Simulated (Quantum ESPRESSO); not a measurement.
# A series of single points on C

System: C (4 atoms in the cell).
Method: Kohn-Sham DFT of a periodic cell, LDA, GBRV 1.5 LDA, no spin polarisation (Quantum ESPRESSO 7.5).

The 7 runs differ only in the geometry, by an even scaling of the cell at fixed fractional positions. The structure derives from a Materials Project entry.

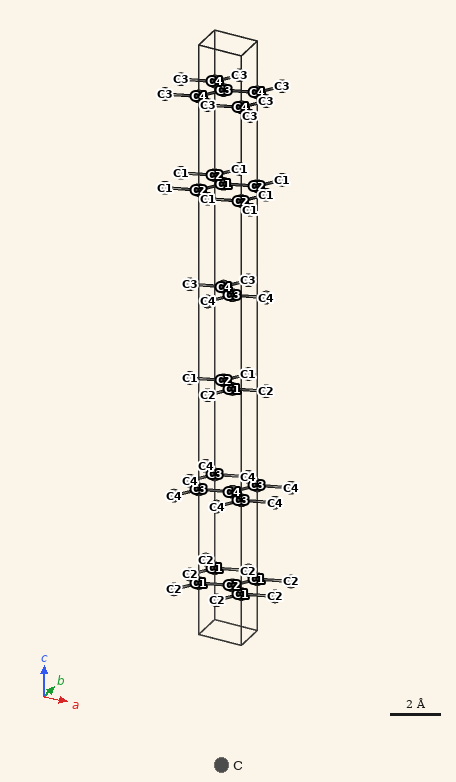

Figure 1. The structure of run 4 (ball-and-stick view of the cell 3 times as large as that of the calculation, set on its symmetry axes, seen slightly off an axis; neighbours outside the cell are drawn fainter; atoms are numbered from 1 in the order of the input).

### Input of run 4
```
&CONTROL
  calculation = 'scf'
  prefix = 'pwscf'
  outdir = './tmp'
  pseudo_dir = './pseudo'
  tprnfor = .true.
  tstress = .true.
  disk_io = 'nowf'
/
&SYSTEM
  ibrav = 0
  nat = 4
  ntyp = 1
  ecutwfc = 45
  ecutrho = 360
  nbnd = 14
  occupations = 'smearing'
  smearing = 'fd'
  degauss = 0.00367493
/
&ELECTRONS
  conv_thr = 8d-10
  electron_maxstep = 120
  mixing_beta = 0.5
/
ATOMIC_SPECIES
C     12.0110 c_lda_v1.2.uspp.F.UPF
CELL_PARAMETERS angstrom
   1.2331880975    0.7119814801    8.2826151019
  -1.2331880975    0.7119814801    8.2826151019
   0.0000000000   -1.4239629601    8.2826151019
ATOMIC_POSITIONS crystal
C      0.0871730800    0.0871730800    0.0871730800
C      0.7538500600    0.7538500600    0.7538500600
C      0.2461499400    0.2461499400    0.2461499400
C      0.9128269200    0.9128269200    0.9128269200
K_POINTS automatic
12 12 12 0 0 0
```

Command:
```bash
OMP_NUM_THREADS=1 mpirun -n 2 pw.x -nk 2 -in pw.in > pw.out
```

Lattice vectors (Å) and fractional positions of run 4:
```
   1.233188    0.711981    8.282615
  -1.233188    0.711981    8.282615
   0.000000   -1.423963    8.282615
C   0.087173  0.087173  0.087173
C   0.753850  0.753850  0.753850
C   0.246150  0.246150  0.246150
C   0.912827  0.912827  0.912827
```

Run 2 differs from it as follows:
```diff
-   1.2331880975    0.7119814801    8.2826151019
-  -1.2331880975    0.7119814801    8.2826151019
-   0.0000000000   -1.4239629601    8.2826151019
+   1.2165213504    0.7023589292    8.1706741485
+  -1.2165213504    0.7023589292    8.1706741485
+   0.0000000000   -1.4047178582    8.1706741485
```

### Results, with one run withheld

```tsv
run	volume per atom (Å³)	free energy per atom, from the lowest run given (meV)	pressure (GPa)	gap on the mesh (eV)
1	10.254	8.75	8.18	0.21
2	10.472	?	?	?
3	10.690	0.00	−1.99	0.20
4	10.908	5.40	−6.41	0.19
5	11.126	16.57	−10.44	0.18
6	11.345	32.97	−14.11	0.18
7	11.563	54.18	−17.45	0.17
```

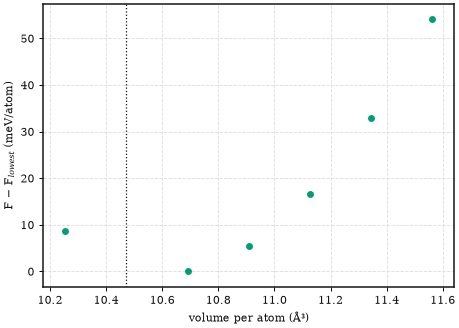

Figure 2. Free energy per atom of the runs given; the dotted line marks run 2.

Estimate the energy of run 2 from the others.

A cubic polynomial in V^(−2/3) (the Birch–Murnaghan form), fitted to the 6 runs given, misses them by at most 0.03 meV per atom. With x = V^(−2/3) − 0.20259 Å⁻², it reads F = 7.8547 − 3680 x + 4.1107e+05 x² − 4.499e+05 x³ (meV per atom). At run 2 it gives 0.92 meV per atom, and the run itself gives 0.92. The slope of the fit gives a pressure −dF/dV of 3.13 GPa there, and the run prints 2.86 GPa. The two needn't agree exactly: the fit is approximate, and the printed stress carries an error of its own. The fit has its minimum at 10.610 Å³ per atom, where V d²F/dV² gives 233 GPa. Cell shape and fractional positions are held, so this is the stiffness under even scaling; the relaxed bulk modulus wasn't computed. The gap on the mesh goes, without turning, from 0.21 eV in run 1 to 0.17 eV in run 7; run 2 has 0.20 eV. These are gaps of this functional on this mesh, which can miss the band edges; they aren't the measured gap.

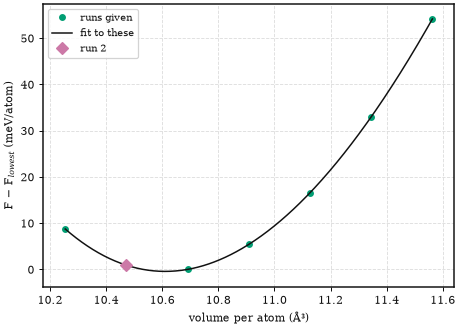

Figure 3. The fit and the withheld run.

### Some lines of the output (run 2)
```
[...]
     unit-cell volume          =     282.6732 (a.u.)^3
     number of k points=   189  Fermi-Dirac smearing, width (Ry)=  0.0037
     total energy              =     -46.08572863 Ry
     total energy              =     -46.10116828 Ry
     total energy              =     -46.10746577 Ry
     total energy              =     -46.10755406 Ry
     total energy              =     -46.10755991 Ry
     total energy              =     -46.10756203 Ry
     total energy              =     -46.10756220 Ry
     the Fermi energy is     4.9935 ev
!    total energy              =     -46.10756220 Ry
     The total energy is F=E-TS. E is the sum of the following terms:
     Computing stress (Cartesian axis) and pressure
          total   stress  (Ry/bohr**3)                   (kbar)     P=       28.55
```

Run times: 7 timed runs behind this (LDA single point; inputs of 4 atoms) took 72 to 77 s of wall time each (median 76 s), on 2 MPI ranks of AMD EPYC 9R45 (Zen 5). The hosts were shared with other jobs.
